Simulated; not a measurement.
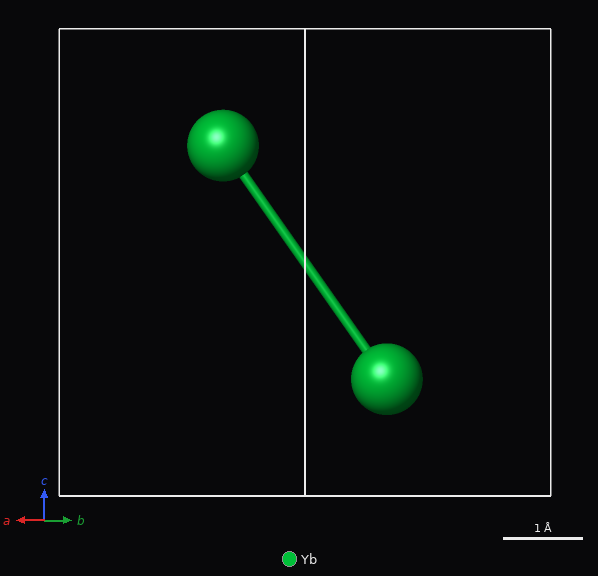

Shown here is a ball-and-stick view of the crystal, taken along [110]. One conventional unit cell is framed, with atoms on its boundary repeated.

Cell constants: a = 3.63 Å, b = 3.63 Å, c = 5.98 Å, α = 90.00°, β = 90.00°, γ = 120.00°.

Give the number of atoms in the outlined cell.

Answer. 2 (ytterbium), counting shared atoms by their share.

Does the bonding give isolated units, chains, sheets or a framework?

Answer. The bonds build a three-dimensional framework.

The initial geometry was a structure as deposited in the Crystallography Open Database. The cell was then strained or its atoms displaced on purpose. It was the input of a calculation with the program.

Run time: the run behind this (2 atoms in its input) took 26 s on one thread of Intel Xeon 6975P-C (Granite Rapids), with a peak memory of 0.64 GiB. The host was shared, so the time is rough. The program was a development build.
